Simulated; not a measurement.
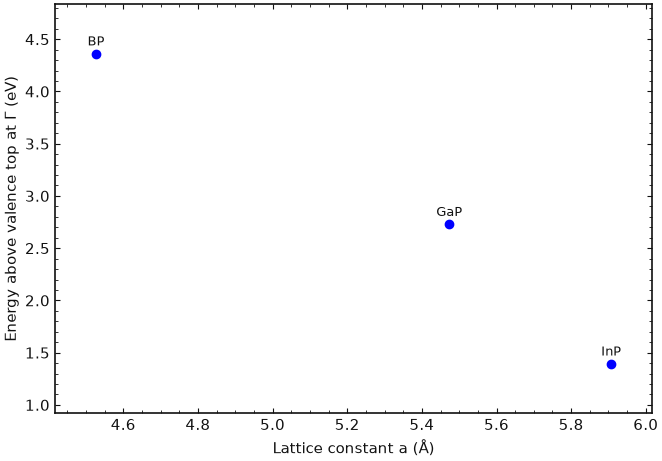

Lowest conduction level at Γ, counted from the valence-band top at Γ, for three zincblende crystals against the lattice constant, each in the cell that this method relaxed. All by the program with HSE06, without spin-orbit coupling, no moments; potentials: built-in PAW.

How does the value at Γ change from B to In?

Answer. BP 4.36, GaP 2.73 and InP 1.39 eV: it falls at each step to the heavier element.

| compound | a (Å) | k mesh | Γ (eV) | smallest gap found (eV) |
| --- | --- | --- | --- | --- |
| BP | 4.527 | 5×5×5 | 4.36 | 1.97 |
| GaP | 5.474 | 4×4×4 | 2.73 | 2.33 |
| InP | 5.907 | 4×4×4 | 1.39 | 1.39 |

The k mesh is coarse, so the values aren't converged, least of all with exact exchange. The PAW data sets were made with another functional. InP: spin-orbit coupling is left out, which matters for In. In BP and GaP the smallest gap lies off the points plotted.

Time and hardware: 3 timed runs behind this (HSE06 cell relaxation; inputs of 2 atoms) took 21 to 64 s of wall time each, on 2 threads of Intel Xeon at 2.5 GHz (Skylake/Cascade Lake) or Intel Xeon at 2.7 GHz. The hosts were shared, and the program was a development build.
